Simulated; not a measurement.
## C$_{7}$O: single-point calculation

System: C$_{7}$O (slab, 8 atoms in the cell).
Method: DFT, PBE, dispersion d3bj, plane waves, PAW, no spin polarisation.

The structure derives from an entry of the Crystallography Open Database.

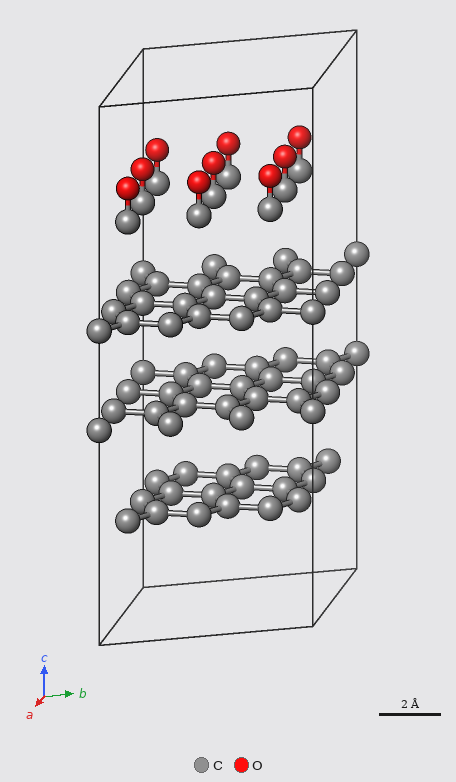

**Figure 1.** The input geometry (ball-and-stick view of the 3 × 3 repeat of the cell, with the vacuum cut short, seen slightly off an axis).

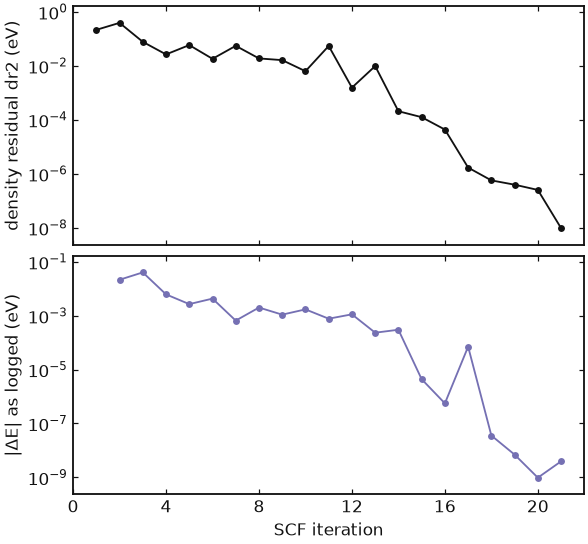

**Figure 2.** Convergence of the self-consistent field: density residual dr2 and size of the energy change against the SCF iteration. The residual falls unevenly and jumps up by a factor of two or more 4 times on the way down.

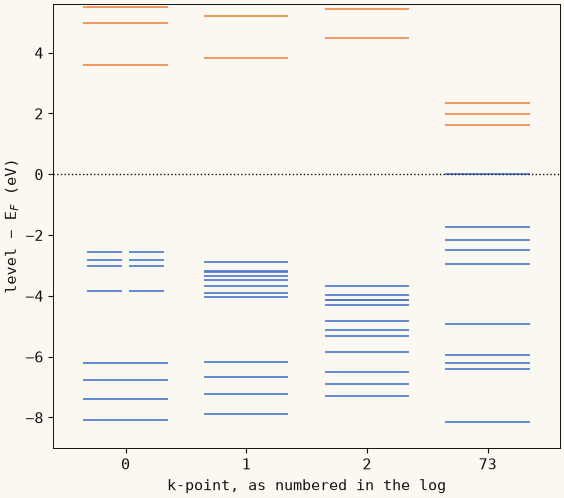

**Figure 3.** Kohn–Sham levels near the Fermi level (dotted) at the few k-points that the log prints; levels within 0.02 eV of each other stand side by side. The system is metallic on the full mesh.

The input and output of the run follow.

Input
```yaml
crystal:
  lattice:
    - [2.4650495083, 0.0, 0.0]
    - [-1.2325247541, 2.1347954958, 0.0]
    - [0.0, 0.0, 26.8487123425]
  atoms:
    - { symbol: C, position: [0.6666666667, 0.3333333333, 0.3165887396] }
    - { symbol: C, position: [0.3333333333, 0.6666666667, 0.3166487054] }
    - { symbol: C, position: [0.3333333333, 0.6666666667, 0.4419764383] }
    - { symbol: C, position: [0.0, 0.0, 0.4420287312] }
    - { symbol: C, position: [0.0, 0.0, 0.5677345438] }
    - { symbol: C, position: [0.6666666667, 0.3333333333, 0.5677624312] }
    - { symbol: C, position: [0.6666666667, 0.3333333333, 0.695020458] }
    - { symbol: O, position: [0.6666666667, 0.3333333333, 0.7372565669] }
  symmetry: { detect: false }
basis:
  ecutwfc: 420
kpoints:
  mp_grid: { grid: [12, 12, 1] }
hamiltonian:
  xc: pbe
  dispersion: d3bj
scf:
  occupations: { method: gaussian, width: 0.025 }
output:
  forces: true
  eigenvalues: true
efield:
  axis: 3
  dipole_correction: true
  ramp_width: 0.04
```

Launched with:
```bash
dft run input.yaml --threads 1 --pin off --max-ram 2560MiB --backend cpu --events-out ev --progress --plain --runs-dir out
```

Output
```
Engine: dft, x86_64-unknown-linux-gnu
Pseudopotentials: kind: paw
Pseudopotential: C, paw, valence charge 4, recommended cutoff 420 eV (normal), C.paw
Pseudopotential: O, paw, valence charge 6, recommended cutoff 420 eV (normal), O.paw
Functional definition: PBE
  parameter kappa = 0.804
  parameter beta = 0.06672455060314922
  exchange = pbe_x(kappa = kappa, mu = beta*pi^2/3)
  correlation = pbe_c(beta = beta)
Crystal: 8 atoms, lattice volume = 141.288 Å³
Basis set: ecut = 420 eV, 2687 PW (Γ), exchange–correlation on 36×36×360 points (8 copies of the dense FFT grid, shifted against one another)
Bands: 25, of which v1, the nominal top of the filled ones, is band 17 counted from 1 (16 counted from 0)
Symmetry: 1 space group operations
k-points: 74 of 144 (time reversal used)
Non-local potential: C, projectors of the file, l = 0: 2, l = 1: 2, l = 2: 1
Non-local potential: O, projectors of the file, l = 0: 2, l = 1: 2, l = 2: 1
PAW form: soft (Blöchl's): semilocal exchange-correlation on the pseudo side does not see the compensation charge
PAW one-centre angular grid: C, 110 points (default); XC on 64 Gauss nodes
PAW one-centre angular grid: O, 110 points (default); XC on 64 Gauss nodes
Initial density: superposition of atomic densities (neutral atoms: chi_scale 0, normalization atom), corrected by the library's trained network
Initial wavefunctions: pseudopotential atomic-orbital guess
Functional: x = pbe(κ = 0.804, μ = 0.2195149727645171), c = pbe(β = 0.06672455060314922)
SCF iter   1: F=—  HF=-2322.014657 eV  |F-HF|=—  |Δ(HF+E_count)|=         —  Δρ=4.34e-3  dr2=2.13e-1  ethr=1.77e-3  p=-0.134 e·Å  D=-1.72e-1 V/Å  ΔV_dip=4.61 eV  dr2_dipole=1.46e-1  V_vac-E_F(+/−)=8.93/4.32 eV  ⟨swp⟩=9.8  Hψ=11382  notcnv=0  defer=16
efield: sawtooth ramp at fractional position 0.0069 (placed from the atoms, in the widest stretch of the axis that holds none; the zero of the levels goes with the place), width 0.0400; the density the first Hamiltonian is built on has a dipole p = -0.134 e·Å; the dipole correction subtracts the counter field D = -1.72e-1 V/Å, which shifts the + side's vacuum level by +4.61 eV against the − side's; the planar-averaged density in the ramp window peaks in size at 4.9e-5 e/Å³
preconditioner: auto → Resta (q_TF=auto, 2.152 Å⁻¹)  ε∞=2.5  [insulator: Δε(μ)=0.369 eV  Ē_g=14.903 eV  σ=0.025 eV  W_gap=1.00  n_scr=18 (ndim 8)  ℏωp=18.2 eV  f_vac=0.467  D(μ)=0.00/eV (n_scr^D=0)  ε∞_Penn≈2.5  vacuum switching on, ρ_ref=1.6e-2 e/Å³]
SCF iter   2: F=—  HF=-2321.993162 eV  |F-HF|=—  |Δ(HF+E_count)|=   2.15e-2  Δρ=6.24e-3  dr2=3.87e-1  ethr=6.27e-4  p=-0.019 e·Å  D=-2.44e-2 V/Å  ΔV_dip=0.65 eV  dr2_dipole=2.40e-1  V_vac-E_F(+/−)=6.17/5.52 eV  ⟨swp⟩=2.7  Hψ=3499  notcnv=0  defer=194
preconditioner: auto → LDOS  [insulator: Δε(μ)=0.174 eV  Ē_g=14.840 eV  σ=0.025 eV  W_gap=0.75  n_scr=18 (ndim 8)  ℏωp=18.1 eV  f_vac=0.466  D(μ)=3.00/eV (n_scr^D=16)  ε∞_Penn≈2.5  β→1.0]
SCF iter   3: F=—  HF=-2321.952908 eV  |F-HF|=—  |Δ(HF+E_count)|=   4.03e-2  Δρ=2.55e-3  dr2=7.67e-2  ethr=6.27e-4  p=-0.070 e·Å  D=-8.94e-2 V/Å  ΔV_dip=2.40 eV  dr2_dipole=4.90e-2  V_vac-E_F(+/−)=6.57/4.17 eV  ⟨swp⟩=2.2  Hψ=2761  notcnv=0  defer=168
SCF iter   4: F=—  HF=-2321.946753 eV  |F-HF|=—  |Δ(HF+E_count)|=   6.16e-3  Δρ=2.59e-3  dr2=2.62e-2  ethr=2.26e-4  p=-0.051 e·Å  D=-6.54e-2 V/Å  ΔV_dip=1.76 eV  dr2_dipole=2.75e-4  V_vac-E_F(+/−)=6.21/4.46 eV  ⟨swp⟩=2.1  Hψ=2794  notcnv=0  defer=214
SCF iter   5: F=—  HF=-2321.949434 eV  |F-HF|=—  |Δ(HF+E_count)|=   2.68e-3  Δρ=1.57e-3  dr2=5.81e-2  ethr=7.71e-5  p=-0.034 e·Å  D=-4.38e-2 V/Å  ΔV_dip=1.18 eV  dr2_dipole=3.07e-2  V_vac-E_F(+/−)=5.64/4.46 eV  ⟨swp⟩=2.7  Hψ=2538  notcnv=0  defer=214  recentre
SCF iter   6: F=—  HF=-2321.945145 eV  |F-HF|=—  |Δ(HF+E_count)|=   4.29e-3  Δρ=1.04e-3  dr2=1.80e-2  ethr=7.71e-5  p=-0.042 e·Å  D=-5.38e-2 V/Å  ΔV_dip=1.44 eV  dr2_dipole=1.08e-2  V_vac-E_F(+/−)=5.93/4.49 eV  ⟨swp⟩=1.7  Hψ=2581  notcnv=0  defer=211
SCF iter   7: F=—  HF=-2321.944491 eV  |F-HF|=—  |Δ(HF+E_count)|=   6.55e-4  Δρ=1.26e-3  dr2=5.45e-2  ethr=5.29e-5  p=-0.049 e·Å  D=-6.26e-2 V/Å  ΔV_dip=1.68 eV  dr2_dipole=3.86e-2  V_vac-E_F(+/−)=5.93/4.25 eV  ⟨swp⟩=2.3  Hψ=1878  notcnv=0  defer=211  recentre
SCF iter   8: F=—  HF=-2321.946493 eV  |F-HF|=—  |Δ(HF+E_count)|=   2.00e-3  Δρ=7.70e-4  dr2=1.86e-2  ethr=5.29e-5  p=-0.037 e·Å  D=-4.68e-2 V/Å  ΔV_dip=1.26 eV  dr2_dipole=1.32e-2  V_vac-E_F(+/−)=5.72/4.47 eV  ⟨swp⟩=1.7  Hψ=2578  notcnv=0  defer=211
SCF iter   9: F=—  HF=-2321.945405 eV  |F-HF|=—  |Δ(HF+E_count)|=   1.09e-3  Δρ=6.64e-4  dr2=1.61e-2  ethr=5.29e-5  p=-0.039 e·Å  D=-4.96e-2 V/Å  ΔV_dip=1.33 eV  dr2_dipole=1.14e-2  V_vac-E_F(+/−)=5.74/4.41 eV  ⟨swp⟩=1.6  Hψ=1749  notcnv=0  defer=211
SCF iter  10: F=—  HF=-2321.943700 eV  |F-HF|=—  |Δ(HF+E_count)|=   1.71e-3  Δρ=4.52e-4  dr2=6.26e-3  ethr=4.74e-5  p=-0.043 e·Å  D=-5.54e-2 V/Å  ΔV_dip=1.49 eV  dr2_dipole=4.60e-3  V_vac-E_F(+/−)=5.84/4.35 eV  ⟨swp⟩=1.6  Hψ=1759  notcnv=0  defer=211
SCF iter  11: F=—  HF=-2321.944471 eV  |F-HF|=—  |Δ(HF+E_count)|=   7.71e-4  Δρ=1.28e-3  dr2=5.39e-2  ethr=1.84e-5  p=-0.048 e·Å  D=-6.15e-2 V/Å  ΔV_dip=1.65 eV  dr2_dipole=3.93e-2  V_vac-E_F(+/−)=5.88/4.23 eV  ⟨swp⟩=1.4  Hψ=2441  notcnv=0  defer=208  recentre
SCF iter  12: F=—  HF=-2321.943355 eV  |F-HF|=—  |Δ(HF+E_count)|=   1.12e-3  Δρ=3.16e-4  dr2=1.54e-3  ethr=1.84e-5  p=-0.045 e·Å  D=-5.76e-2 V/Å  ΔV_dip=1.55 eV  dr2_dipole=8.29e-4  V_vac-E_F(+/−)=5.85/4.31 eV  ⟨swp⟩=1.5  Hψ=1814  notcnv=0  defer=208
SCF iter  13: F=—  HF=-2321.943588 eV  |F-HF|=—  |Δ(HF+E_count)|=   2.33e-4  Δρ=4.95e-4  dr2=9.69e-3  ethr=4.53e-6  p=-0.044 e·Å  D=-5.63e-2 V/Å  ΔV_dip=1.51 eV  dr2_dipole=6.52e-3  V_vac-E_F(+/−)=5.83/4.32 eV  ⟨swp⟩=1.3  Hψ=1700  notcnv=0  defer=208  recentre
SCF iter  14: F=—  HF=-2321.943288 eV  |F-HF|=—  |Δ(HF+E_count)|=   3.00e-4  Δρ=1.30e-4  dr2=2.06e-4  ethr=4.53e-6  p=-0.046 e·Å  D=-5.84e-2 V/Å  ΔV_dip=1.57 eV  dr2_dipole=8.15e-5  V_vac-E_F(+/−)=5.85/4.28 eV  ⟨swp⟩=1.3  Hψ=1681  notcnv=0  defer=208
SCF iter  15: F=—  HF=-2321.943283 eV  |F-HF|=—  |Δ(HF+E_count)|=   4.38e-6  Δρ=6.05e-5  dr2=1.24e-4  ethr=6.07e-7  p=-0.045 e·Å  D=-5.81e-2 V/Å  ΔV_dip=1.56 eV  dr2_dipole=9.09e-5  V_vac-E_F(+/−)=5.85/4.29 eV  ⟨swp⟩=1.2  Hψ=1687  notcnv=0  defer=208
SCF iter  16: F=—  HF=-2321.943283 eV  |F-HF|=—  |Δ(HF+E_count)|=   5.56e-7  Δρ=3.62e-5  dr2=4.31e-5  ethr=3.64e-7  p=-0.045 e·Å  D=-5.82e-2 V/Å  ΔV_dip=1.56 eV  dr2_dipole=3.14e-5  V_vac-E_F(+/−)=5.85/4.29 eV  ⟨swp⟩=1.0  Hψ=1642  notcnv=0  defer=208
SCF iter  17: F=—  HF=-2321.943354 eV  |F-HF|=—  |Δ(HF+E_count)|=   7.07e-5  Δρ=7.01e-6  dr2=1.68e-6  ethr=1.27e-7  p=-0.045 e·Å  D=-5.83e-2 V/Å  ΔV_dip=1.56 eV  dr2_dipole=9.93e-7  V_vac-E_F(+/−)=5.85/4.29 eV  ⟨swp⟩=1.0  Hψ=1691  notcnv=0  defer=208
SCF iter  18: F=—  HF=-2321.943354 eV  |F-HF|=—  |Δ(HF+E_count)|=   3.55e-8  Δρ=5.40e-6  dr2=5.64e-7  ethr=4.95e-9  p=-0.046 e·Å  D=-5.83e-2 V/Å  ΔV_dip=1.56 eV  dr2_dipole=3.97e-7  V_vac-E_F(+/−)=5.85/4.29 eV  ⟨swp⟩=1.0  Hψ=1642  notcnv=0  defer=208
SCF iter  19: F=—  HF=-2321.943354 eV  |F-HF|=—  |Δ(HF+E_count)|=   6.95e-9  Δρ=3.86e-6  dr2=3.91e-7  ethr=1.66e-9  p=-0.045 e·Å  D=-5.83e-2 V/Å  ΔV_dip=1.56 eV  dr2_dipole=2.81e-7  V_vac-E_F(+/−)=5.85/4.29 eV  ⟨swp⟩=1.0  Hψ=1645  notcnv=0  defer=208
SCF iter  20: F=—  HF=-2321.943354 eV  |F-HF|=—  |Δ(HF+E_count)|=  9.69e-10  Δρ=2.78e-6  dr2=2.50e-7  ethr=1.15e-9  p=-0.045 e·Å  D=-5.83e-2 V/Å  ΔV_dip=1.56 eV  dr2_dipole=1.81e-7  V_vac-E_F(+/−)=5.85/4.29 eV  ⟨swp⟩=1.0  Hψ=1642  notcnv=0  defer=208
SCF iter  21: F=-2321.943354 eV  HF=-2321.943354 eV  |F-HF|=1.54e-8  |Δ(HF+E_count)|=   3.92e-9  Δρ=5.79e-7  dr2=9.60e-9  ethr=2.94e-10  p=-0.045 e·Å  D=-5.83e-2 V/Å  ΔV_dip=1.56 eV  dr2_dipole=6.22e-9  V_vac-E_F(+/−)=5.85/4.29 eV  ⟨swp⟩=13.4  Hψ=8371  notcnv=0
SCF 1 converged in 21 iterations: F = -2321.943354 eV  dr2 = 9.60e-9
  greatest PAW one-centre occupation: 0.898 electrons in one spin orbital (limit 2), on the O atom at site 7 (counted from 0), in its partial waves of l = 0
SCF converged after 21 iterations
Free energy (F): -2321.943354 eV
Harris-Foulkes:  -2321.943354 eV  (|F-HF|=1.54e-8)
Internal energy: -2321.942798 eV  (E = F + TS)
E sigma→0 (E₀):  -2321.943076 eV
Entropy (-TS):   -0.000555 eV (-0.069 meV/atom)
Fermi energy:    0.734520 eV
Dipole field:    D = -0.058394 V/Å  (p = -0.045594 e·Å, saw-weighted, corrected)
Work function:   Φ+ = 5.8539 eV   Φ− = 4.2860 eV
Levels:          The Fermi level and band energies are counted from a zero that moves with the ramp; work functions are not
--- Per-component energies (eV) ---
  E_band       = -287.930233
  E_kinetic    = 805.310599
  E_local      = -20907.305183  (includes V_loc(G=0)·N_el)
  E_nonlocal   = 242.288625
  E_hartree    = 10080.699478
  E_xc         = -407.062595
  E_vxc        = -506.378773  (∫ρ·V_xc dr)
  E_paw        = -853.308969  (= ΣΔE_a)
  E_vpaw       = -83.093007  (= ΣTr[D̂ρ^β])
  E_aug_tail   = 0.002485  (compensation charges beyond the density's cutoff)
  E_efield     = 0.001331  (sawtooth field / dipole correction)
  E_vefield    = -0.155356  (∫n·V_field dr)
  E_ewald      = 8718.497797
  E_disp       = -1.066366  (pairwise vdW)
  E_smearing   = -0.000555  (= −TS)
  E_closure    = 0.000000  (closes the sum)
  Σ components = -2321.943354   (vs F -2321.943354, Δ=0.00e0)
--- Forces (eV/Å), atoms counted from 1 ---
  atom   1  C      0.00000003     0.00000219     0.01147551
  atom   2  C      0.00000000    -0.00000217    -0.01295787
  atom   3  C      0.00000001     0.00000217     0.00020710
  atom   4  C     -0.00000001    -0.00000216     0.00048779
  atom   5  C     -0.00000001     0.00000214     0.00522377
  atom   6  C     -0.00000005    -0.00000213    -0.00555018
  atom   7  C      0.00000004    -0.00000004    -0.00999844
  atom   8  O      0.00000014    -0.00000003     0.01112813
  max |Σ_I F_I| component: 1.58e-5 eV/Å
--- Band table (eV; the first three rows and the last of 74) ---
  k-point 0: bands = ["-24.2866", "-18.7945", "-18.5776", "-18.2762", "-9.7587", "-7.3444", "-6.6742", "-6.0510", "-5.4892", "-3.0969", "-3.0969", "-2.2815", "-2.2815", "-2.0954", "-2.0954", "-1.8146", "-1.8146", "4.3406", "5.7149", "6.2289", "6.3896", "7.5296", "7.8776", "7.9146", "7.9146"]
  k-point 1: bands = ["-24.2008", "-18.6300", "-18.4137", "-18.1127", "-9.6346", "-7.1454", "-6.4909", "-5.9312", "-5.4567", "-3.2917", "-3.1772", "-2.9336", "-2.7475", "-2.6207", "-2.4658", "-2.4345", "-2.1534", "4.5621", "5.9330", "6.4382", "6.6054", "7.3882", "7.7932", "7.7954", "8.1058"]
  k-point 2: bands = ["-23.9584", "-18.1383", "-17.9238", "-17.6236", "-9.2794", "-6.5577", "-6.1581", "-5.7693", "-5.1126", "-4.5745", "-4.3877", "-4.1042", "-3.5792", "-3.4156", "-3.3912", "-3.2293", "-2.9474", "5.2257", "6.1704", "6.5843", "7.0877", "7.3005", "7.4781", "8.3735", "8.7435"]
  k-point 73: bands = ["-22.7985", "-13.5275", "-13.3418", "-13.0500", "-12.4892", "-12.3022", "-12.0142", "-8.6556", "-7.4305", "-5.6720", "-5.4854", "-5.2024", "-4.1968", "-2.2167", "-1.7446", "-1.4196", "-1.0042", "0.7264", "2.3511", "2.7190", "3.0634", "6.3870", "8.1020", "8.3412", "8.6514"]
```

Results in brief

```tsv
quantity	value
outcome	converged
electrons treated	34
free energy	−2321.9434 eV
Fermi energy	0.735 eV
gap on the k-point mesh	none (metallic)
largest force (length of the vector)	0.013 eV/Å
hardware	1 thread of Intel Xeon (Sapphire Rapids), 32 GiB of memory available, shared host
wall time	25 s
peak memory	0.52 GiB
```

Notes

Settings noted for this run: crystal.symmetry set to {"detect": false}; scf.occupations.width set to 0.025 (from 0.05).
